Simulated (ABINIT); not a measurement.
Geometry relaxation, with input and output: Sb (part 4 of 4)

The same run, continued: Sb (2 atoms in the cell); Kohn-Sham DFT of a periodic cell, AM05, JTH PAW PBE v2.0, no spin polarisation (ABINIT 10.8.3); cutoff 517.02 eV, 9×9×5 k-mesh, fermi-dirac of 0.05 eV. The structure derives from a Materials Project entry.

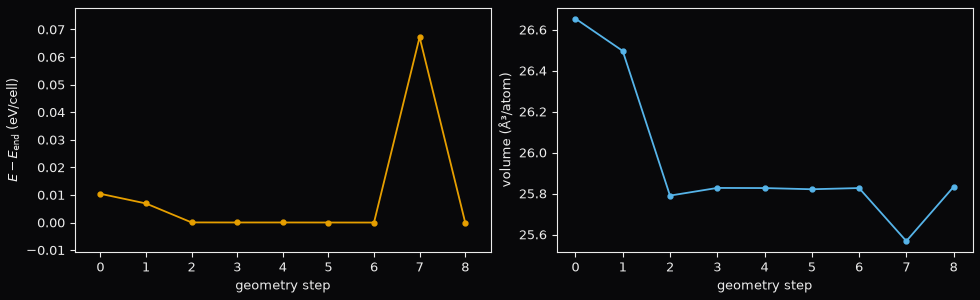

**Figure 1.** Progress of the relaxation, step by step (steps are counted from 0).

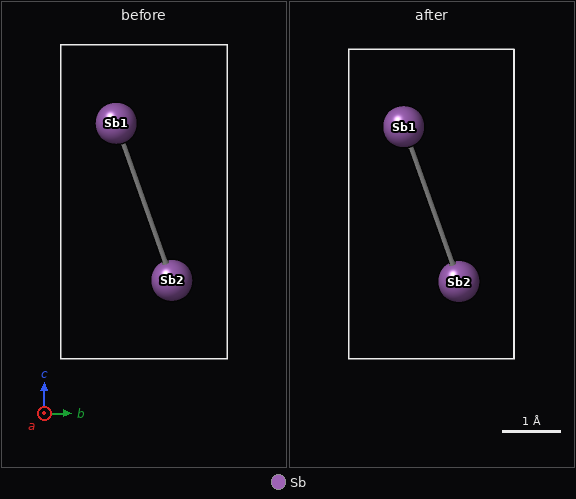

**Figure 2.** Before (left) and after (right) the relaxation, at one scale (ball-and-stick view of the cell of the calculation, along the a axis). The atoms keep their places relative to the cell (all moves are under 0.005 Å). The drawn cell changes as follows: a = b 3.355 → 3.326 Å (−0.8 %), c 5.470 → 5.392 Å (−1.4 %); the volume changes by −3.1 %. Among the contacts that change: Sb1–Sb2 3.351 → 3.310 Å, Sb1–Sb1 3.355 → 3.326 Å. The space group stays P6_3/mmc (No. 194). After 8 geometry steps the energy has fallen by 10.4 meV per cell of the calculation. All forces vanish by symmetry, so only the cell relaxes. (Atoms are counted from 1 in the order of the input.)

The run was set up as follows.

**The input**
```
# Pseudopotentials
pp_dirpath "./"
pseudos "Sb.GGA_PBE-JTH.xml"

# Structure
acell 6.3391475473 6.3391475473 10.3371054862
rprim
     1.0000000000     0.0000000000     0.0000000000
    -0.5000000000     0.8660254038     0.0000000000
     0.0000000000     0.0000000000     1.0000000000
ntypat 1
znucl 51
natom 2
typat 1 1
xred
     0.6666666667     0.3333333333     0.7500000000
     0.3333333333     0.6666666667     0.2500000000
chkprim 0
chksymtnons 0
tolsym 1.0e-6

# Plane-wave basis
ecut 19.0
pawecutdg 38.0
pawxcdev 0

# k points
kptopt 1
ngkpt 9 9 5
nshiftk 1
shiftk 0.0 0.0 0.0

# Exchange and correlation
ixc -120135

# Bands and occupations
nband 19
occopt 3
tsmear 0.05 eV

# SCF cycle
nstep 100
tolvrs 1.0e-9

# Output
iomode 3
prtwf 0
prtden 0
prteig 0
prtebands 0
enunit 1

# Relaxation
ionmov 2
ntime 60
tolmxf 0.0001
optcell 2
dilatmx 1.08
ecutsm 0.5
```

Launch command:
```bash
abinit run.abi > log 2>&1
```

**Results in brief**

| quantity | value |
| --- | --- |
| outcome | converged |
| space group (tolerance 0.01 Å) | P6₃/mmc (194) |
| electrons treated | 30 |
| free energy | −4495.3727 eV |
| Fermi energy | 8.435 eV |
| gap on the k-point mesh | none (metallic) |
| pressure | 0.01 GPa |
| final volume | 51.67 Å³ |
| largest force (length of the vector) at the end | under 0.001 eV/Å |
| final cell | a = 3.326 Å, b = 3.326 Å, c = 5.392 Å, α = 90.00°, β = 90.00°, γ = 120.00° |
| hardware | 1 thread of Arm Neoverse V1, 24 GiB of memory available, shared host |
| wall time | 6 min |
| peak memory | 0.15 GiB |
